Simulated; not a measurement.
CoNi₂Se₄. A set of calculations on one system.

Space group Cm; the calculation finds a residual pressure of about −5 GPa at this fixed cell; computed without spin polarisation. The cell comes from a database of computed structures, not from a measurement.

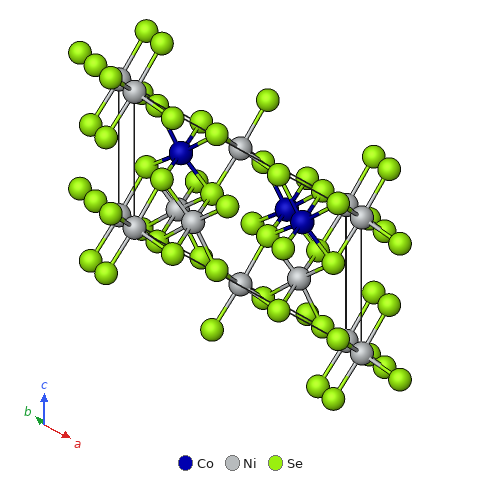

The conventional cell.

```cif
data_structure
_symmetry_space_group_name_H-M 'P 1'
_symmetry_Int_Tables_number 1
_cell_length_a 11.9908
_cell_length_b 3.6315
_cell_length_c 6.1646
_cell_angle_alpha 90.000
_cell_angle_beta 120.105
_cell_angle_gamma 90.000
_cell_volume 232.23
loop_
_atom_site_label
_atom_site_type_symbol
_atom_site_fract_x
_atom_site_fract_y
_atom_site_fract_z
_atom_site_occupancy
Co1 Co 0.74009 0.00000 0.72142 1
Co2 Co 0.24009 0.50000 0.72142 1
Ni1 Ni 0.50200 0.50000 0.99756 1
Ni2 Ni 0.00200 0.00000 0.99756 1
Ni3 Ni 0.75969 0.50000 0.27773 1
Ni4 Ni 0.25969 0.00000 0.27773 1
Se1 Se 0.87665 0.00000 0.54623 1
Se2 Se 0.37665 0.50000 0.54623 1
Se3 Se 0.62223 0.50000 0.46403 1
Se4 Se 0.12223 0.00000 0.46403 1
Se5 Se 0.63578 0.00000 0.97374 1
Se6 Se 0.13578 0.50000 0.97374 1
Se7 Se 0.86355 0.50000 0.01929 1
Se8 Se 0.36355 0.00000 0.01929 1
```

Method: DFT PBEsol, scalar-relativistic, plane waves, PAW.

Core electrons are frozen (PAW), so the maps are meaningful between the atoms, not at the nuclei.

Part 1: Bonding charge

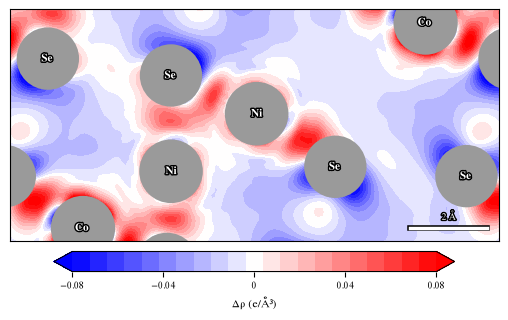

*Bonding charge density, ρ(crystal) − Σ ρ(neutral atoms): a map on the (010) plane of the conventional cell, with grey discs over the atomic cores. Cores are masked to 0.8 Å (Co), 0.8 Å (Ni) and 0.8 Å (Se).*

Where does charge go when the atoms form this crystal?

Answer. Co–Se (2.36 Å): Δρ is +0.1 e/Å³ at the midpoint, where it peaks: a build-up of bond charge.
- Ni–Se (2.38 Å): Δρ is +0.09 e/Å³ at the midpoint, where it peaks: a build-up of bond charge.
- Ni–Ni (2.68 Å): Δρ is about zero at the midpoint.
- Co–Ni (2.72 Å): Δρ is about zero at the midpoint.
- Over the whole cell, outside the masked cores, the largest gain, 0.1 e/Å³, lies 1.1 Å from a selenium nucleus and 1.3 Å from a cobalt one, and the largest loss lies at the edge of the masked core of Se.
- The rearranged charge, half the integral of |Δρ|, is about 0.18 e an atom.
- Bader charges: Co +0.39, Ni +0.34 and Se −0.30 to −0.23 e.

Part 2: States by energy

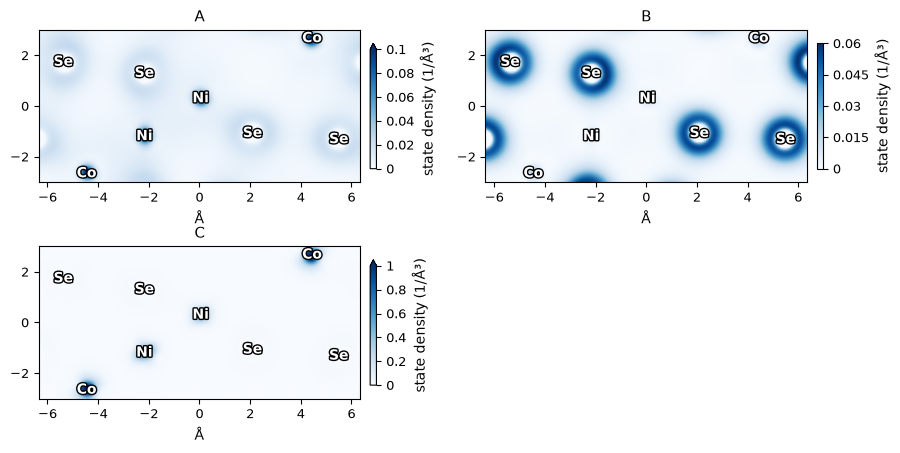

CoNi₂Se₄: densities of the states in three energy windows, on the (010) plane of the conventional cell.

Match the panels to the energy ranges (zero at the Fermi level): −15.6 to −12.8 eV, −7.2 to −4.8 eV and −1.2 to 0.0 eV.

Answer. Panel A: −7.2 to −4.8 eV, the lower third of the occupied valence band, mainly Se 4p (75 %) and Ni 3d (10 %).
Panel B: −15.6 to −12.8 eV, a separate group of bands (semicore or deep states), mainly Se 4s (85 %).
Panel C: −1.2 to 0.0 eV, the filled states just under the Fermi level, mainly Co 3d (40 %), Ni 3d (35 %) and Se 4p (20 %).
The characters are Löwdin shares on a minimal set of atomic orbitals.

Part 3: Moving an atom

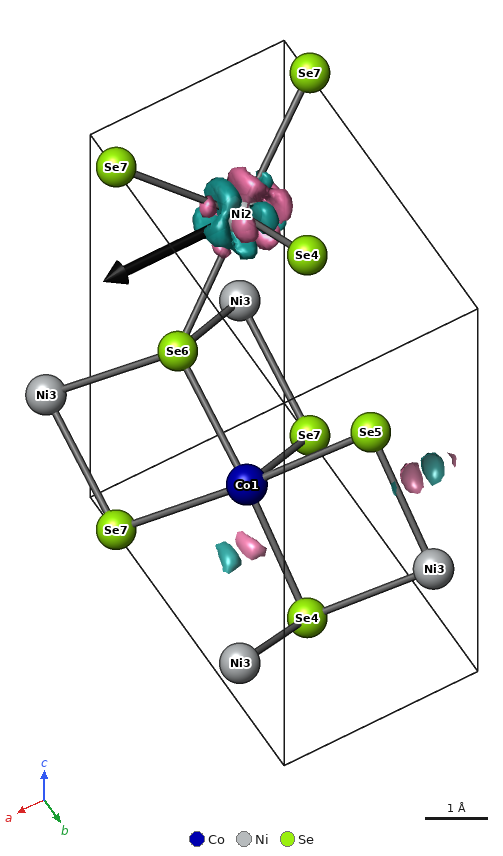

*Ni2 was moved by 0.05 Å along [1 0 0] in the axes of the cell drawn (arrow, not to scale). Change of the density less the rigid motion of the neutral atom's own density: teal surfaces at +0.015 and pink ones at −0.015 e/Å³, in the cell of the calculation (origin moved) seen along [111].*

How do the electrons respond beyond following the atom?

Answer. About 0.05 e is rearranged in the cell. Outside the cores the largest gain, 0.009 e/Å³, lies 1.1 Å from a selenium nucleus and 1.3 Å from a nickel one, and the largest loss lies at the edge of the masked core of Ni.

What restoring force does the calculation give for this move?

Answer. The force on it changes by 0.15 eV/Å along the move, against it: a stiffness of about 3 eV/Å² for this sublattice shift.

Part 4: Change of volume

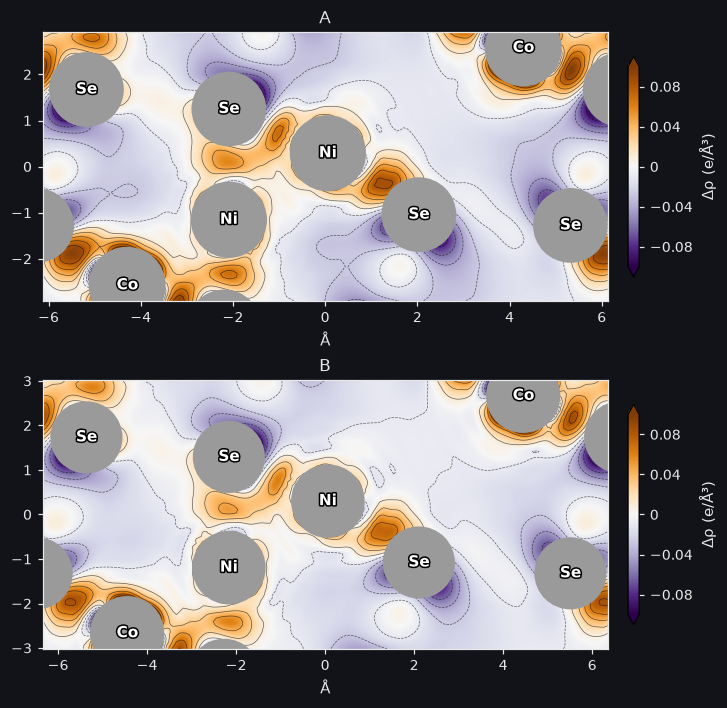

CoNi₂Se₄: deformation density on the (010) plane of the conventional cell at two volumes, with the same fractional coordinates and one colour scale. Grey discs cover the cores. Panel A has 90 % of the volume of panel B.

How do bonds, bonding charge and pressure respond to this change of volume?

Answer. From B to A, Co–Se goes from 2.36 to 2.28 Å, and Δρ at its midpoint from +0.1 to +0.11 e/Å³. From B to A, Ni–Se goes from 2.38 to 2.30 Å, and Δρ at its midpoint from +0.09 to +0.1 e/Å³. From B to A, Ni–Ni goes from 2.68 to 2.59 Å, and Δρ at its midpoint from about zero to +0.005 e/Å³. The pressure is −5.1 GPa in B and 9.3 GPa in A. Bader charges in B: Co +0.39, Ni +0.34 and Se −0.30 to −0.23 e; in A: Co +0.33, Ni +0.29 and Se −0.27 to −0.19 e. The rearranged charge is 0.18 e an atom in B and 0.18 e in A. The scaled cell isn't relaxed: forces reach 0.6 eV/Å.

Part 5: Putting it together

Charge passes from Co (Pauling electronegativity 1.88, the largest loss an atom) to Se (2.55, the largest gain), the direction that the scale predicts; the Bader charges fall short of whole formal charges, as they usually do. The two pressures give a mean stiffness −ΔP/Δln V of about 137 GPa over this range, with the atoms held at their fractional positions.

Time and hardware: 4 timed runs behind this (inputs of 7 atoms) needed 93 s to 2 min of wall time each, on 2 threads of Arm Neoverse V1. Launch command: `dft run input.yaml --threads 2 --pin off --max-ram 4096MiB --backend cpu --events-out ev --progress --plain --runs-dir out`. The hosts were shared with other jobs. The program was a development build.
